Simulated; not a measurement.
System: SrTl, space group Pm-3m (No. 221).

Input file:
```
crystal:
  lattice:
    - [3.955338498, 0.0, 0.0]
    - [0.0, 3.955338498, 0.0]
    - [0.0, 0.0, 3.955338498]
  atoms:
    - { symbol: Sr, position: [0.0, 0.0, 0.0] }
    - { symbol: Tl, position: [0.5, 0.5, 0.5] }
basis:
  ecutwfc: 420
kpoints:
  mp_grid: { grid: [10, 10, 10] }
hamiltonian:
  xc: lda
scf:
  occupations: { method: fermi_dirac, width: 0.15 }
output:
  forces: true
  stress: true
  eigenvalues: true
elastic:
  mode: relaxed_ion
  amplitude: 0.005
```

Run as:
```bash
dft run input.yaml --threads 1 --pin off --max-ram 3072MiB --backend cpu --events-out ev --progress --plain --runs-dir out
```

Computed with an electronic-structure code: elastic stress-strain coefficients at zero temperature from small strains of the given cell, Voigt order xx yy zz yz xz xy, Cartesian axes of the cell vectors; plane waves with PAW datasets, Γ-centred k mesh. Level: LDA, no spin polarisation.

```csv
setting,value
wave cutoff,420 eV
k mesh,10×10×10
occupations,Fermi–Dirac
smearing width,0.15 eV
ions,relaxed
strain amplitude,0.005
```

Predict the sound velocities against the direction of travel in the xy, xz and yz planes, from the elastic constants and the density.

Along x the longitudinal wave runs at 2.47 km/s and the transverse ones at 1.95 and 1.95 km/s, the same along y and z; along x + y they run at 2.94, 1.95 and 1.13 km/s (density 7.84 g/cm³). Over all directions E runs from 27 to 69 GPa, a ratio of 2.5, a strong anisotropy. E is 27 GPa along x, y and z alike, and 69 GPa along the body diagonal x + y + z. The Hill averages are K = 34 GPa and G = 19 GPa, Poisson's ratio 0.27; K/G = 1.80.

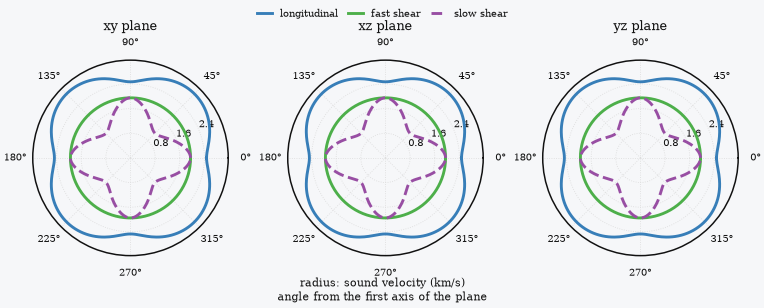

Limits of the calculation: metal sensitive to the k mesh.

Time and hardware: the LDA elastic-constant run behind this (2 atoms in its input) took 56 s of wall time on one thread of Arm Neoverse V2, with a peak memory of 0.45 GiB. The host was shared, so the time is rough. The program was a development build.
